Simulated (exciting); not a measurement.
# Energy of Al along an even scaling of the cell

System: Al (P6₃/mmc, 4 atoms in the cell).
Method: Kohn-Sham DFT of a periodic cell, PBEsol, all-electron LAPW+lo, shipped species files, no spin polarisation (exciting sodium).

The 7 runs differ only in the geometry, by an even scaling of the cell at fixed fractional positions. The structure derives from a Materials Project entry.

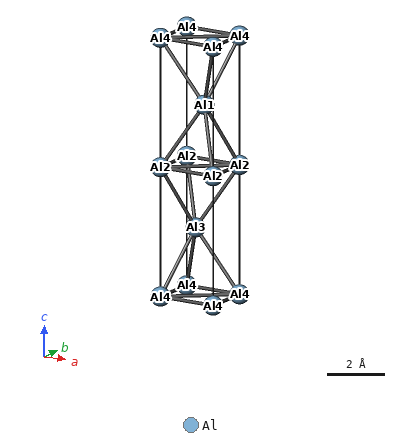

Figure 1. The structure of run 4 (ball-and-stick view of the cell of the calculation, seen slightly off an axis; atoms are numbered from 1 in the order of the input).

### Input of run 4
```
<input>
  <title>Al</title>
  <structure speciespath="./" tshift="false">
    <crystal scale="1">
      <basevect>5.342401308960 0.000000000000 0.000000000000</basevect>
      <basevect>-2.671200654480 4.626655250747 0.000000000000</basevect>
      <basevect>0.000000000000 0.000000000000 17.359011085010</basevect>
    </crystal>
    <species speciesfile="Al.xml" rmt="2">
      <atom coord="0.666666666700 0.333333333300 0.750000000000"/>
      <atom coord="0.000000000000 0.000000000000 0.500000000000"/>
      <atom coord="0.333333333300 0.666666666700 0.250000000000"/>
      <atom coord="0.000000000000 0.000000000000 0.000000000000"/>
    </species>
  </structure>
  <groundstate do="fromscratch" ngridk="11 11 3" rgkmax="7.5" gmaxvr="14" lmaxapw="10" lmaxmat="10" lmaxvr="8" xctype="GGA_PBE_SOL" stype="Fermi Dirac" swidth="0.00183747" nempty="14" ValenceRelativity="iora*" epsengy="1e-05" epspot="1e-05" maxscl="60" tforce="true" outputlevel="normal"/>
  <properties>
    <chargedensityplot>
      <plot3d>
        <box grid="15 15 46">
          <origin coord="0 0 0"/>
          <point coord="1 0 0"/>
          <point coord="0 1 0"/>
          <point coord="0 0 1"/>
        </box>
      </plot3d>
    </chargedensityplot>
    <elfplot>
      <plot3d>
        <box grid="15 15 46">
          <origin coord="0 0 0"/>
          <point coord="1 0 0"/>
          <point coord="0 1 0"/>
          <point coord="0 0 1"/>
        </box>
      </plot3d>
    </elfplot>
    <exccplot>
      <plot3d>
        <box grid="15 15 46">
          <origin coord="0 0 0"/>
          <point coord="1 0 0"/>
          <point coord="0 1 0"/>
          <point coord="0 0 1"/>
        </box>
      </plot3d>
    </exccplot>
  </properties>
</input>
```

Command:
```bash
OMP_NUM_THREADS=1 exciting_smp
```

Run 3 has the same physical settings and fractional positions; its lattice vectors (Å) are:
```
   2.808103    0.000000    0.000000
  -1.404051    2.431888    0.000000
   0.000000    0.000000    9.124340
```

### Results, with one run withheld

| run | volume per atom (Å³) | free energy per atom, from the lowest run given (meV) |
| --- | --- | --- |
| 1 | 14.942 | 31.91 |
| 2 | 15.260 | 17.70 |
| 3 | 15.578 | ? |
| 4 | 15.895 | 2.33 |
| 5 | 16.213 | 0.00 |
| 6 | 16.531 | 1.00 |
| 7 | 16.849 | 4.60 |

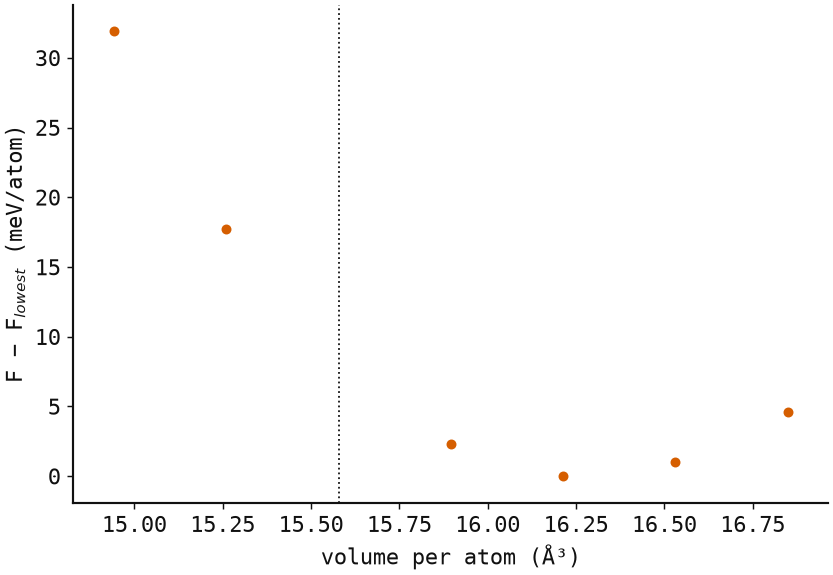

Figure 2. Free energy per atom of the runs given; the dotted line marks run 3.

Fit the runs given and predict run 3.

A cubic polynomial in V^(−2/3) (the Birch–Murnaghan form), fitted to the 6 runs given, misses them by at most 0.07 meV per atom. With x = V^(−2/3) − 0.15799 Å⁻², it reads F = 1.9449 + 1707.2 x + 3.7935e+05 x² + 1.4669e+06 x³ (meV per atom). At run 3 it gives 8.01 meV per atom, and the run itself gives 8.21. The fit has its minimum at 16.275 Å³ per atom, where V d²F/dV² gives 78.4 GPa. Cell shape and fractional positions are held, so this is the stiffness under even scaling; the relaxed bulk modulus wasn't computed.

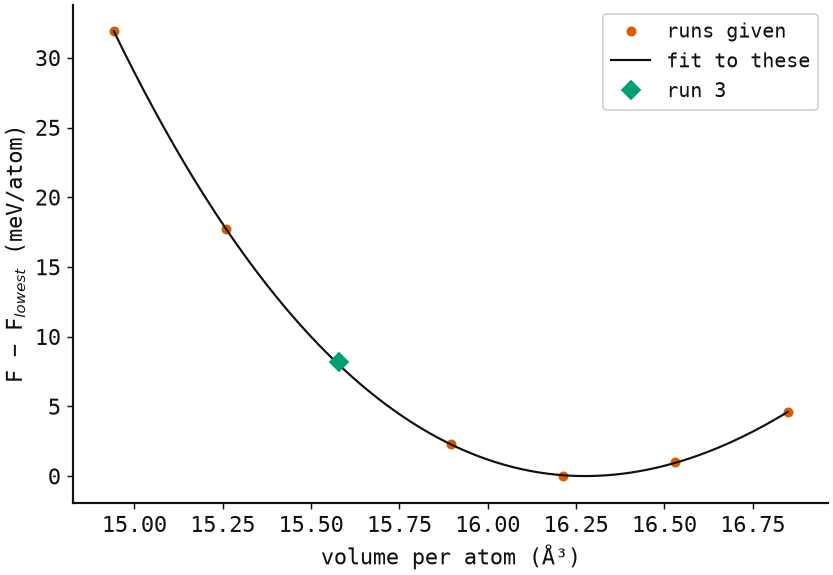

Figure 3. The fit and the withheld run.

### Some lines of the output (run 3)
```
[...]
 DOS at Fermi energy (states/Ha/cell)       :        47.37411276
 Absolute change in total energy   (target) :  0.203648E-04  ( 0.100000E-04)
 Total energy                               :      -969.38171158
 Fermi energy                               :         0.28771282
 DOS at Fermi energy (states/Ha/cell)       :        47.37402265
 Absolute change in total energy   (target) :  0.106116E-04  ( 0.100000E-04)
 Total energy                               :      -969.38170708
 DOS at Fermi energy (states/Ha/cell)       :        47.37404779
 Absolute change in total energy   (target) :  0.449650E-05  ( 0.100000E-04)
 Total energy                               :      -969.38170782
 DOS at Fermi energy (states/Ha/cell)       :        47.37404386
 Absolute change in total energy   (target) :  0.740825E-06  ( 0.100000E-04)
 Total energy                               :      -969.38170787
 DOS at Fermi energy (states/Ha/cell)       :        47.37404355
```

Wall times with 4 atoms in the input: PBEsol equation of state (6 runs), 3.3 to 5.4 min each; PBEsol single point, 4.4 min. They ran on one thread of Arm Neoverse V1. The times give a sense of scale, and aren't a controlled comparison. The hosts were shared with other jobs.
